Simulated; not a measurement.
# CuRhO2: elastic constants, part 3 of 4

Aim: for CuRhO2, relax the cell, tighten the relaxation for response calculations and get the elastic tensor.

DFT PBE+U, scalar-relativistic, plane waves, PAW. Earlier steps stand in the parts before.

## (4) The relaxation

Contents of input.yaml:

```yaml
crystal:
  lattice:
    - [1.5555054614, 0.8980714969, 5.7688517664]
    - [-1.5555054614, 0.8980714969, 5.7688517664]
    - [0.0, -1.7961429937, 5.7688517664]
  atoms:
    - { symbol: Cu, position: [0.0, 0.0, 0.0] }
    - { symbol: Rh, position: [0.5, 0.5, 0.5] }
    - { symbol: O, position: [0.1085663069, 0.1085663069, 0.1085663069] }
    - { symbol: O, position: [0.8914336931, 0.8914336931, 0.8914336931] }
basis:
  ecutwfc: 420
kpoints:
  mp_grid: { grid: [12, 12, 12] }
hamiltonian:
  xc: pbe
  hubbard: { sites: [{ species: Cu, l: d, u_eff: 4.0 }] }
scf:
  occupations: { method: gaussian, width: 0.02 }
output:
  forces: true
  stress: true
  eigenvalues: true
  write_density: true
  write_potential: true
  elf: true
  volumetric_format: npy
relax:
  adjacent_minimum: "off"
  f_tol: 0.005
  max_steps: 80
  cell: { stress_tol: 0.05 }
```

Launch:

```
$ dft run input.yaml --threads 2 --pin off --max-ram 5120MiB --backend cpu --events-out ev --progress --plain --runs-dir out
```

Output:

```text
Warning: RAYON_NUM_THREADS=2 ignored (pool sized by the plan → 2); use --threads N
basis.fft_grid_basis auto: the FFT boxes are laid along the combinations [[1, -1, 0], [0, 1, 0], [0, -1, 1]] of the cell's own vectors, 3.111, 6.042 and 3.111 Å long. The dense box has 24×45×24 points. Along the cell's own vectors, as sized, it would have 45×45×45, 3.52 times as many. Of the 12 symmetry operations that the crystal satisfies within crystal.symmetry.tolerance (time reversal apart; of a slab, those that keep its plane) the dense box along the cell's own vectors carries 12, and the one as laid loses 8 of those. basis.fft_grid_basis: typed keeps the cell's own vectors: state it where this run's energies or levels are differenced outside the engine with another run's, or held beside a run that keeps those vectors. Those combinations have planes normal to reciprocal vector 3, as the cell's own vectors have. Each planar average written beside output.write_density, output.write_potential has a row for each plane of the box: 24. The volumetric files lie along those combinations, not along the cell's own vectors: a cube or XSF file states them, and fields.json those of NumPy files.
Cu: projections on atomic orbitals take those of the free atom [Ne] 3s2 3p6 3d10 4s1, of charge +0.00 (hamiltonian.pseudopotentials.projection_atoms); the dataset's partial waves leave at most 2.0e-6 of an orbital's norm unspanned inside its sphere
Rh: projections on atomic orbitals take those of the free atom [Ar 3d10] 4s2 4p6 4d8 5s1, of charge +0.00 (hamiltonian.pseudopotentials.projection_atoms); the dataset's partial waves leave at most 8.9e-6 of an orbital's norm unspanned inside its sphere
O: projections on atomic orbitals take those of the free atom [He] 2s2 2p4, of charge +0.00 (hamiltonian.pseudopotentials.projection_atoms); the dataset's partial waves leave at most 1.9e-8 of an orbital's norm unspanned inside its sphere
Engine: dft, x86_64-unknown-linux-gnu
Pseudopotentials: kind: paw
Pseudopotential: Cu, paw, valence charge 19, recommended cutoff 420 eV (normal), Cu.paw
Pseudopotential: Rh, paw, valence charge 17, recommended cutoff 420 eV (normal), Rh.paw
Pseudopotential: O, paw, valence charge 6, recommended cutoff 420 eV (normal), O.paw
Functional definition: PBE
  parameter kappa = 0.804
  parameter beta = 0.06672455060314922
  exchange = pbe_x(kappa = kappa, mu = beta*pi^2/3)
  correlation = pbe_c(beta = beta)
Crystal: 4 atoms, lattice volume = 48.353 Å³
Basis set: ecut = 420 eV, 955 PW (Γ), FFT grids on a1−a2, a2, −a2+a3, exchange–correlation on 48×90×48 points (8 copies of the dense FFT grid, shifted against one another)
Bands: 29, of which v1, the nominal top of the filled ones, is band 24 counted from 1 (23 counted from 0)
Symmetry: 12 space group operations
Space group: R-3m (ITA 166), of the structure as read, at distance tolerance 3.6e-5 Å
k-points: 189 of 1728
Non-local potential: Cu, projectors of the file, l = 0: 3, l = 1: 2, l = 2: 3, l = 3: 1
Non-local potential: Rh, projectors of the file, l = 0: 3, l = 1: 2, l = 2: 2, l = 3: 1
Non-local potential: O, projectors of the file, l = 0: 2, l = 1: 2, l = 2: 1
PAW form: soft (Blöchl's): semilocal exchange-correlation on the pseudo side does not see the compensation charge
PAW one-centre angular grid: Cu, 590 points (default); XC on 64 Gauss nodes
PAW one-centre angular grid: Rh, 590 points (default); XC on 64 Gauss nodes
PAW one-centre angular grid: O, 110 points (default); XC on 64 Gauss nodes
Initial density: superposition of atomic densities (chi_scale 0.1, normalization cell, long waves of neutral atoms under a Hubbard term (reshape's long-wave potential 0.55 eV rms, cloud 2.08 Å wide))
Initial wavefunctions: pseudopotential atomic-orbital guess
Functional: x = pbe(κ = 0.804, μ = 0.2195149727645171), c = pbe(β = 0.06672455060314922)
SCF iter   1: F=—  HF=-14161.182049 eV  |F-HF|=—  |Δ(HF+E_count)|=         —  Δρ=1.47e-1  dr2=8.63e0  ethr=3.10e-3  ⟨swp⟩=5.3  Hψ=19838  notcnv=0
preconditioner: auto → none  [insulator: Δε(μ)=0.037 eV  Ē_g=10.833 eV  σ=0.020 eV  W_gap=0.70  n_scr=16 (ndim 8)  ℏωp=30.2 eV  f_vac=0.004  D(μ)=0.85/eV (n_scr^D=2)  ε∞_Penn≈8.8]
SCF iter   2: F=—  HF=-14170.333607 eV  |F-HF|=—  |Δ(HF+E_count)|=    9.15e0  Δρ=6.83e-1  dr2=2.75e2  ethr=3.10e-3  ⟨swp⟩=3.9  Hψ=13621  notcnv=0  defer=184  recentre
SCF iter   3: F=—  HF=-14160.663913 eV  |F-HF|=—  |Δ(HF+E_count)|=    9.67e0  Δρ=1.21e-1  dr2=4.53e0  ethr=3.10e-3  ⟨swp⟩=3.2  Hψ=14663  notcnv=0  defer=106
SCF iter   4: F=—  HF=-14160.173397 eV  |F-HF|=—  |Δ(HF+E_count)|=   4.91e-1  Δρ=8.62e-2  dr2=1.97e0  ethr=3.10e-3  ⟨swp⟩=2.0  Hψ=7712  notcnv=0  defer=188
SCF iter   5: F=—  HF=-14159.897990 eV  |F-HF|=—  |Δ(HF+E_count)|=   2.75e-1  Δρ=4.43e-2  dr2=2.42e-1  ethr=3.10e-3  ⟨swp⟩=2.0  Hψ=7723  notcnv=0  defer=189
SCF iter   6: F=—  HF=-14159.993062 eV  |F-HF|=—  |Δ(HF+E_count)|=   9.51e-2  Δρ=3.19e-2  dr2=5.54e-1  ethr=5.05e-4  ⟨swp⟩=2.2  Hψ=9860  notcnv=0  defer=189  recentre
SCF iter   7: F=—  HF=-14159.897218 eV  |F-HF|=—  |Δ(HF+E_count)|=   9.58e-2  Δρ=1.82e-2  dr2=5.53e-2  ethr=5.05e-4  ⟨swp⟩=2.0  Hψ=7895  notcnv=0  defer=189
SCF iter   8: F=—  HF=-14159.908873 eV  |F-HF|=—  |Δ(HF+E_count)|=   1.17e-2  Δρ=1.33e-2  dr2=7.45e-2  ethr=1.15e-4  ⟨swp⟩=2.0  Hψ=6045  notcnv=0  defer=189
SCF iter   9: F=—  HF=-14159.908963 eV  |F-HF|=—  |Δ(HF+E_count)|=   8.95e-5  Δρ=1.12e-2  dr2=6.22e-2  ethr=1.15e-4  ⟨swp⟩=2.0  Hψ=5671  notcnv=0  defer=189
SCF iter  10: F=—  HF=-14159.898215 eV  |F-HF|=—  |Δ(HF+E_count)|=   1.07e-2  Δρ=1.15e-3  dr2=4.47e-4  ethr=1.15e-4  ⟨swp⟩=2.2  Hψ=7674  notcnv=0  defer=189
SCF iter  11: F=—  HF=-14159.898201 eV  |F-HF|=—  |Δ(HF+E_count)|=   1.39e-5  Δρ=5.47e-4  dr2=1.55e-4  ethr=9.31e-7  ⟨swp⟩=2.0  Hψ=9221  notcnv=0  defer=189
SCF iter  12: F=—  HF=-14159.898180 eV  |F-HF|=—  |Δ(HF+E_count)|=   2.04e-5  Δρ=2.55e-4  dr2=2.31e-5  ethr=3.22e-7  ⟨swp⟩=2.0  Hψ=5897  notcnv=0  defer=189
SCF iter  13: F=—  HF=-14159.898175 eV  |F-HF|=—  |Δ(HF+E_count)|=   5.61e-6  Δρ=4.42e-5  dr2=6.54e-7  ethr=4.81e-8  ⟨swp⟩=2.1  Hψ=6826  notcnv=0  defer=189
SCF iter  14: F=-14159.898175 eV  HF=-14159.898175 eV  |F-HF|=1.73e-8  |Δ(HF+E_count)|=   1.42e-8  Δρ=1.06e-5  dr2=3.17e-8  ethr=2.08e-10  ⟨swp⟩=12.1  Hψ=39976  notcnv=0
SCF 1 converged in 14 iterations: F = -14159.898175 eV  dr2 = 3.17e-8
relax step   1: F+E_penalty+E_count = -14159.89817469 eV  Δ(F+E_penalty+E_count) = +0.000e0 eV  max|allowed force component| = 3.675e-3 eV/Å  Δτ_max = 0.0000 Å  P = +0.222 GPa  Ω = 48.353 Å³  (14 SCF iters, dr2 threshold 1.00e-7 eV, accepted)
Crystal: 4 atoms, lattice volume = 48.421 Å³
Initial density: handed on by an earlier stage of this run
Initial wavefunctions: those handed on with the density
iter 1 solved again at ethr=2.83e-8 eV; its pass at ethr=3.10e-3 eV (dr2=1.36e-5 eV) is discarded
SCF iter   1: F=—  HF=-14159.898000 eV  |F-HF|=—  |Δ(HF+E_count)|=         —  Δρ=3.73e-4  dr2=1.91e-5  ethr=2.83e-8  ⟨swp⟩=3.0  Hψ=28003  notcnv=0
preconditioner: auto → none  [insulator: Δε(μ)=0.796 eV  Ē_g=10.237 eV  σ=0.020 eV  W_gap=1.00  n_scr=16 (ndim 8)  ℏωp=30.2 eV  f_vac=0.040  D(μ)=0.00/eV (n_scr^D=0)  ε∞_Penn≈9.7]
SCF iter   2: F=—  HF=-14159.898000 eV  |F-HF|=—  |Δ(HF+E_count)|=   2.60e-7  Δρ=1.69e-4  dr2=7.07e-6  ethr=2.83e-8  ⟨swp⟩=2.1  Hψ=8047  notcnv=0
SCF iter   3: F=—  HF=-14159.898001 eV  |F-HF|=—  |Δ(HF+E_count)|=   8.83e-7  Δρ=1.56e-4  dr2=8.59e-6  ethr=1.47e-8  ⟨swp⟩=2.2  Hψ=8921  notcnv=0
SCF iter   4: F=-14159.898000 eV  HF=-14159.898000 eV  |F-HF|=3.52e-8  |Δ(HF+E_count)|=   1.40e-6  Δρ=3.27e-5  dr2=1.01e-7  ethr=3.78e-10  ⟨swp⟩=7.0  Hψ=37652  notcnv=0
SCF 2 converged in 4 iterations: F = -14159.898000 eV  dr2 = 1.01e-7
relax step   2: F+E_penalty+E_count = -14159.89799971 eV  Δ(F+E_penalty+E_count) = +1.750e-4 eV  max|allowed force component| = 1.411e-3 eV/Å  Δτ_max = 0.0010 Å  P = +0.035 GPa  Ω = 48.421 Å³  energy of the carried Pulay correction = -2.554e-4 eV  (4 SCF iters, dr2 threshold 1.81e-7 eV, accepted)
Initial wavefunctions: pseudopotential atomic-orbital guess (no wavefunctions were taken with the density)
iter 1 solved again at ethr=1.34e-7 eV; its pass at ethr=3.10e-3 eV (dr2=6.46e-5 eV) is discarded
SCF iter   1: F=—  HF=-14159.898274 eV  |F-HF|=—  |Δ(HF+E_count)|=         —  Δρ=4.87e-5  dr2=1.43e-7  ethr=1.34e-7  ⟨swp⟩=3.0  Hψ=35710  notcnv=0
preconditioner: auto → none  [insulator: Δε(μ)=0.795 eV  Ē_g=10.236 eV  σ=0.020 eV  W_gap=1.00  n_scr=16 (ndim 8)  ℏωp=30.2 eV  f_vac=0.040  D(μ)=0.00/eV (n_scr^D=0)  ε∞_Penn≈9.7]
SCF iter   2: F=—  HF=-14159.898280 eV  |F-HF|=—  |Δ(HF+E_count)|=   5.49e-6  Δρ=2.74e-5  dr2=1.17e-7  ethr=2.97e-10  ⟨swp⟩=2.2  Hψ=9080  notcnv=0
SCF iter   3: F=—  HF=-14159.898281 eV  |F-HF|=—  |Δ(HF+E_count)|=   8.98e-7  Δρ=2.01e-5  dr2=1.15e-7  ethr=2.43e-10  ⟨swp⟩=2.0  Hψ=7932  notcnv=0
SCF iter   4: F=—  HF=-14159.898281 eV  |F-HF|=—  |Δ(HF+E_count)|=   5.32e-7  Δρ=4.66e-6  dr2=4.76e-9  ethr=2.39e-10  ⟨swp⟩=2.0  Hψ=6865  notcnv=0
SCF iter   5: F=—  HF=-14159.898281 eV  |F-HF|=—  |Δ(HF+E_count)|=   1.38e-8  Δρ=2.26e-6  dr2=1.26e-9  ethr=9.93e-12  ⟨swp⟩=2.1  Hψ=8305  notcnv=0
SCF iter   6: F=-14159.898281 eV  HF=-14159.898281 eV  |F-HF|=1.46e-11  |Δ(HF+E_count)|=  4.77e-10  Δρ=5.30e-7  dr2=3.47e-11  ethr=1.00e-12  ⟨swp⟩=4.3  Hψ=29427  notcnv=0
SCF 3 converged in 6 iterations: F = -14159.898281 eV  dr2 = 3.47e-11
relax step   3: F+E_penalty+E_count = -14159.89828121 eV  Δ(F+E_penalty+E_count) = -2.815e-4 eV  max|allowed force component| = 1.434e-3 eV/Å  Δτ_max = 0.0000 Å  P = +0.043 GPa  Ω = 48.421 Å³  stress off target by 5.21e-2 GPa  SCF on the basis re-selected at this cell (its energy is not comparable with the rows above)  (6 SCF iters)
basis re-selected at this cell: Δ(F+E_penalty+E_count) = -2.815e-4 eV, ΔP = +0.008 GPa vs the last step (what re-selecting the basis moved, of the pressure what is left beyond the Pulay correction that the steps carried, after the strain that the cell walked since its last selection, with what the two solves' SCF thresholds leave and, on support functions, any second-order correction that the steps lacked; it is no measure of the basis error at this ecutwfc). This SCF's stress stands 5.21e-2 GPa from its target on what of the cell is left free (relax.cell.stress_tol is 5.00e-2 GPa) and its largest allowed force component is 1.43e-3 eV/Å (relax.f_tol is 5.00e-3 eV/Å): not within both, so this SCF does not close the relaxation
Crystal: 4 atoms, lattice volume = 48.437 Å³
iter 1 solved again at ethr=1.69e-9 eV; its pass at ethr=3.10e-3 eV (dr2=8.11e-7 eV) is discarded
SCF iter   1: F=—  HF=-14159.898225 eV  |F-HF|=—  |Δ(HF+E_count)|=         —  Δρ=9.51e-5  dr2=1.18e-6  ethr=1.69e-9  ⟨swp⟩=3.0  Hψ=28021  notcnv=0
preconditioner: auto → none  [insulator: Δε(μ)=0.794 eV  Ē_g=10.234 eV  σ=0.020 eV  W_gap=1.00  n_scr=16 (ndim 8)  ℏωp=30.2 eV  f_vac=0.040  D(μ)=0.00/eV (n_scr^D=0)  ε∞_Penn≈9.7]
SCF iter   2: F=—  HF=-14159.898225 eV  |F-HF|=—  |Δ(HF+E_count)|=   2.71e-8  Δρ=4.08e-5  dr2=3.27e-7  ethr=1.69e-9  ⟨swp⟩=2.4  Hψ=8473  notcnv=0
SCF iter   3: F=—  HF=-14159.898225 eV  |F-HF|=—  |Δ(HF+E_count)|=   9.51e-8  Δρ=4.11e-5  dr2=5.54e-7  ethr=6.81e-10  ⟨swp⟩=2.0  Hψ=9639  notcnv=0
SCF iter   4: F=-14159.898225 eV  HF=-14159.898225 eV  |F-HF|=3.24e-9  |Δ(HF+E_count)|=   1.03e-7  Δρ=8.14e-6  dr2=5.57e-9  ethr=1.41e-11  ⟨swp⟩=6.0  Hψ=35096  notcnv=0
SCF 4 converged in 4 iterations: F = -14159.898225 eV  dr2 = 5.57e-9
relax step   4: F+E_penalty+E_count = -14159.89822460 eV  Δ(F+E_penalty+E_count) = +5.661e-5 eV  max|allowed force component| = 2.742e-4 eV/Å  Δτ_max = 0.0003 Å  P = +0.001 GPa  Ω = 48.437 Å³  energy of the carried Pulay correction = -6.017e-5 eV  (4 SCF iters, dr2 threshold 6.79e-9 eV, accepted)
iter 1 solved again at ethr=1.31e-7 eV; its pass at ethr=3.10e-3 eV (dr2=6.29e-5 eV) is discarded
SCF iter   1: F=—  HF=-14159.898283 eV  |F-HF|=—  |Δ(HF+E_count)|=         —  Δρ=8.82e-6  dr2=6.48e-9  ethr=1.31e-7  ⟨swp⟩=3.0  Hψ=35708  notcnv=0
eigensolver tolerance schedule: the retry pair's looser diagonalisation over-reported the residual by 9704.23 of it (diagonalisation noise at 0.69 of the residual, at the tolerance the schedule requests for it); recorded, not acted on — ethr = c·dr2/N_el stays at c = 1.0e-1
preconditioner: auto → none  [insulator: Δε(μ)=0.793 eV  Ē_g=10.234 eV  σ=0.020 eV  W_gap=1.00  n_scr=16 (ndim 8)  ℏωp=30.2 eV  f_vac=0.040  D(μ)=0.00/eV (n_scr^D=0)  ε∞_Penn≈9.7]
SCF iter   2: F=—  HF=-14159.898285 eV  |F-HF|=—  |Δ(HF+E_count)|=   1.63e-6  Δρ=5.55e-6  dr2=5.08e-9  ethr=1.35e-11  ⟨swp⟩=3.0  Hψ=12277  notcnv=0
SCF iter   3: F=—  HF=-14159.898285 eV  |F-HF|=—  |Δ(HF+E_count)|=   1.58e-9  Δρ=5.00e-6  dr2=7.27e-9  ethr=1.06e-11  ⟨swp⟩=2.0  Hψ=9956  notcnv=0
SCF iter   4: F=—  HF=-14159.898285 eV  |F-HF|=—  |Δ(HF+E_count)|=  8.35e-10  Δρ=8.42e-7  dr2=2.52e-10  ethr=1.06e-11  ⟨swp⟩=2.2  Hψ=8009  notcnv=0
SCF iter   5: F=—  HF=-14159.898285 eV  |F-HF|=—  |Δ(HF+E_count)|=  3.46e-11  Δρ=4.23e-7  dr2=4.62e-11  ethr=1.00e-12  ⟨swp⟩=2.0  Hψ=6083  notcnv=0
SCF iter   6: F=-14159.898285 eV  HF=-14159.898285 eV  |F-HF|=9.09e-12  |Δ(HF+E_count)|=  1.82e-12  Δρ=2.52e-7  dr2=1.71e-11  ethr=1.00e-12  ⟨swp⟩=5.1  Hψ=23070  notcnv=0
SCF 5 converged in 6 iterations: F = -14159.898285 eV  dr2 = 1.71e-11
relax step   5: F+E_penalty+E_count = -14159.89828502 eV  Δ(F+E_penalty+E_count) = -6.042e-5 eV  max|allowed force component| = 3.057e-4 eV/Å  Δτ_max = 0.0000 Å  P = +0.003 GPa  Ω = 48.437 Å³  stress off target by 2.70e-3 GPa  SCF on the basis re-selected at this cell (its energy is not comparable with the rows above)  (6 SCF iters)
basis re-selected at this cell: Δ(F+E_penalty+E_count) = -6.042e-5 eV, ΔP = +0.001 GPa vs the last step (what re-selecting the basis moved, of the pressure what is left beyond the Pulay correction that the steps carried, after the strain that the cell walked since its last selection, with what the two solves' SCF thresholds leave and, on support functions, any second-order correction that the steps lacked; it is no measure of the basis error at this ecutwfc). This SCF's stress stands 2.70e-3 GPa from its target on what of the cell is left free (relax.cell.stress_tol is 5.00e-2 GPa) and its largest allowed force component is 3.06e-4 eV/Å (relax.f_tol is 5.00e-3 eV/Å): within both
SCF converged after 6 iterations
Free energy (F): -14159.898285 eV
Harris-Foulkes:  -14159.898285 eV  (|F-HF|=9.09e-12)
Internal energy: -14159.898285 eV  (E = F + TS)
E sigma→0 (E₀):  -14159.898285 eV
Fermi energy:    12.049650 eV
--- Per-component energies (eV) ---
  E_band       = -680.381542
  E_kinetic    = 1219.510848
  E_local      = -7601.296095  (includes V_loc(G=0)·N_el)
  E_nonlocal   = 852.172705
  E_hartree    = 3126.325118
  E_xc         = -454.323068
  E_vxc        = -576.164618  (∫ρ·V_xc dr)
  E_hubbard    = 0.485388  (on-site DFT+U / exact-exchange correction)
  E_vhub       = -18.496148  (the Hubbard potential's part of the band-sum identity)
  E_paw        = -5573.930209  (= ΣΔE_a)
  E_vpaw       = -808.764771  (= ΣTr[D̂ρ^β])
  E_aug_tail   = 0.006187  (compensation charges beyond the density's cutoff)
  E_ewald      = -5728.849158
  E_smearing   = -0.000000  (= −TS)
  E_closure    = -0.000000  (closes the sum)
  Σ components = -14159.898285   (vs F -14159.898285, Δ=0.00e0)
--- Forces (eV/Å), atoms counted from 1 ---
  atom   1  Cu     0.00000000     0.00000000     0.00000000
  atom   2  Rh     0.00000000     0.00000000     0.00000000
  atom   3  O      0.00000000     0.00000000     0.00030570
  atom   4  O      0.00000000    -0.00000000    -0.00030570
  max |Σ_I F_I| component: 5.26e-31 eV/Å
--- Stress (GPa, compression-positive) ---
        0.002703      -0.000000      -0.000000
       -0.000000       0.002703      -0.000000
       -0.000000      -0.000000       0.002165
  P = ⅓ Tr σ = 0.0025 GPa (0.025 kbar)
--- Band table (eV; the first three rows and the last of 189) ---
  k-point 0: bands = ["-99.2871", "-66.8077", "-56.7748", "-56.6491", "-56.6491", "-34.7119", "-34.7119", "-34.5798", "-8.1638", "-6.7656", "3.8557", "5.1473", "5.1473", "7.7988", "7.8677", "8.4861", "8.4861", "8.7843", "8.7843", "8.7902", "8.7902", "10.1698", "10.1698", "11.1430", "13.6048", "14.6330", "14.6330", "18.3829", "19.7940"]
  k-point 1: bands = ["-99.2870", "-66.8069", "-56.7747", "-56.6496", "-56.6493", "-34.7220", "-34.7142", "-34.5781", "-8.1037", "-6.7916", "3.9464", "5.0959", "5.2092", "7.7519", "7.9515", "8.4084", "8.4429", "8.5787", "8.5886", "8.7934", "8.8516", "10.3281", "10.4006", "11.1635", "13.7197", "14.4315", "14.5785", "18.6688", "19.9391"]
  k-point 2: bands = ["-99.2869", "-66.8047", "-56.7746", "-56.6508", "-56.6496", "-34.7496", "-34.7204", "-34.5736", "-7.9369", "-6.8617", "4.2000", "5.0086", "5.3771", "7.2553", "8.0130", "8.0416", "8.3015", "8.6230", "8.6256", "8.8707", "8.9044", "10.5436", "10.8114", "11.2243", "13.8349", "14.1601", "14.4461", "19.3236", "20.3614"]
  k-point 188: bands = ["-99.2870", "-66.8072", "-56.7748", "-56.6491", "-56.6491", "-34.7118", "-34.7118", "-34.5800", "-8.0259", "-6.9602", "4.8167", "5.2556", "5.2556", "6.2079", "7.7625", "7.7625", "7.8829", "8.4950", "8.4950", "9.9039", "9.9039", "10.1355", "10.1355", "11.6428", "14.4189", "14.4189", "14.7357", "16.6484", "20.5242"]
Occupation matrices written to <dir>
--- Relaxed structure (3 steps of the walk, 3 accepted, 2 SCFs on fresh bases) ---
  F+E_penalty+E_count = -14159.89828502 eV   max|allowed force component| = 3.057e-4 eV/Å   (the final SCF, on the basis selected at the relaxed cell)
  cell:  # Å, volume = 48.4366 Å³
    - [1.557248781463449, 0.8990780031897971, 5.765903017635316]
    - [-1.557248781463449, 0.8990780031897971, 5.765903017635316]
    - [3.0950205875415166e-35, -1.798156006329619, 5.765903017643109]
  atoms:
    - { symbol: Cu, position: [7.830863462616872e-22, 7.830863462616839e-22, 7.830863463383845e-22] }
    - { symbol: Rh, position: [0.5, 0.5, 0.49999999999999994] }
    - { symbol: O, position: [0.10864203714513375, 0.10864203714513375, 0.10864203714513375] }
    - { symbol: O, position: [0.8913579628548663, 0.8913579628548663, 0.8913579628548662] }
```

Wall time 31 s (2 threads of an x86-64 CPU, shared host); peak memory 0.73 GiB.

The steps of the relaxation:

```csv
step,E - E(step 1) (eV/cell),largest force component (eV/Å),pressure (GPa),volume (Å³)
1,0.0000,0.0037,0.22,48.35
2,0.0002,0.0014,0.03,48.42
3,-0.0001,0.0014,0.04,48.42
4,-0.0001,0.0003,0.00,48.44
5,-0.0001,0.0003,0.00,48.44
```

Step 1 is the start. Steps 3, 5 each repeat the geometry before them on a plane-wave basis chosen anew, so the energy can jump there without any move.

Lengths and angles in the start's conventional setting:

|  | before | after | change |
| --- | --- | --- | --- |
| a (Å) | 3.111 | 3.114 | +0.1 % |
| b (Å) | 3.111 | 3.114 | +0.1 % |
| c (Å) | 17.307 | 17.298 | -0.1 % |
| volume (Å³/atom) | 12.09 | 12.11 | +0.2 % |
| shortest distance (Å) | 1.879 | 1.879 | 0.0 % |
| space group (0.01 Å) | R-3m | R-3m | same |

The run keeps the 12 symmetry operations of the start, so it could not have lowered the symmetry.

Axes a, b and c in the maps are those of this run's conventional cell (a, b, c = 3.114, 3.114, 17.298 Å).

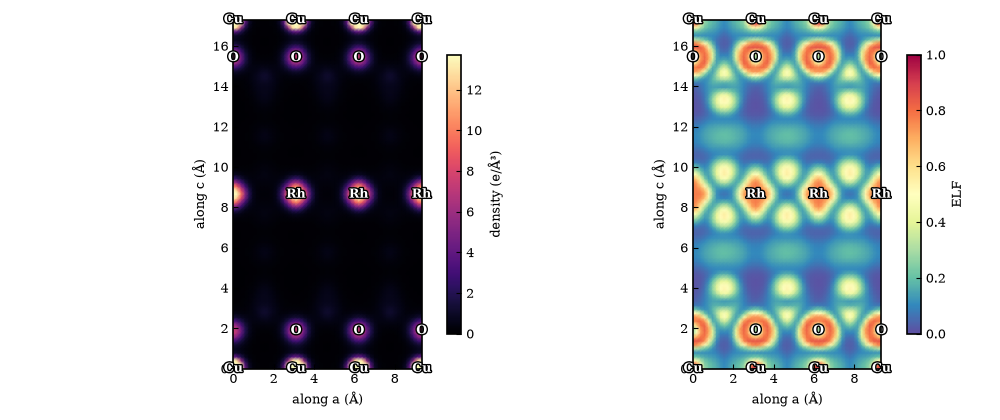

Density (left) and ELF (right) in a lattice plane of the grid's cell (edges 3.11 and 17.30 Å, at 0.000 of the third edge), which holds Cu and Rh and O. Only atoms in the plane are labelled; the density scale stops at 13.72 e/Å³. Both are smooth fields of the valence electrons: close to the nuclei they are not physical.

Outside the cores ELF peaks at 0.86 in the shell around O, 0.6 Å from O; 0.85 on the O–Rh line, 0.7 Å from O; 0.83 on the O–Cu line, 0.6 Å from O.

[end of part 3 of 4]
